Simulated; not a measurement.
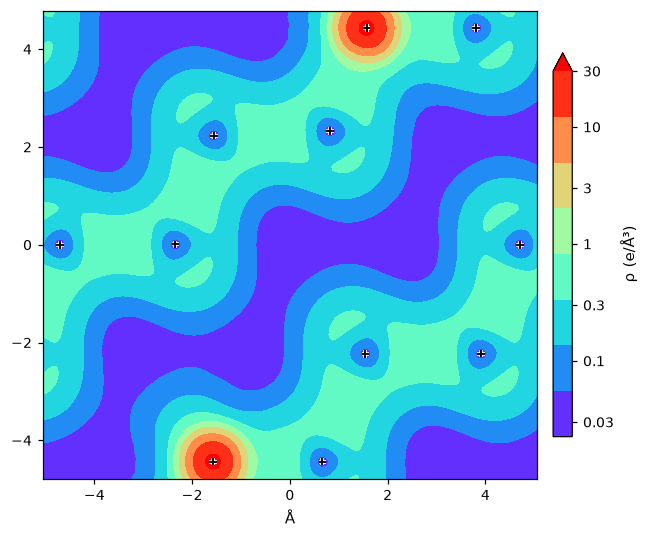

The valence electron density on a plane through atoms (crosses mark nuclei in the plane).

Level of theory: DFT PBEsol, scalar-relativistic, plane waves, PAW.

Candidates:
A. FeSi$_{31}$ (cell charge +1, with a compensating background) (cell with a defect), a = 9.41 Å, b = 9.41 Å, c = 9.41 Å, α = 109.47°, β = 109.47°, γ = 109.47°. The program warned that a starting moment wasn't kept; spin-polarised, but the moments vanished.
B. Al$_{5}$In$_{4}$Sb$_{8}$ (cell with a defect), a = 8.95 Å, b = 8.95 Å, c = 8.95 Å, α = 90.01°, β = 119.99°, γ = 119.99°. The program warned that a starting moment wasn't kept; spin-polarised, but the moments vanished.

Question: Which candidate gave the map?

Answer: Candidate A: FeSi$_{31}$ on the (11̄0) plane of the calculation cell, which holds Fe and Si. Fe–Si (2.24 Å): ρ is about 0.63 e/Å³ halfway. Si–Si (2.38 Å): ρ is about 0.53 e/Å³ halfway.

Cost: of two timed runs behind this (PBEsol relaxation; inputs of 17 to 32 atoms), the shorter took 62 s of wall time and the longer 8.2 min, on 4 threads of Arm Neoverse V1 or Arm Neoverse V2. The hosts were shared, so the times are rough. The program was a development build.
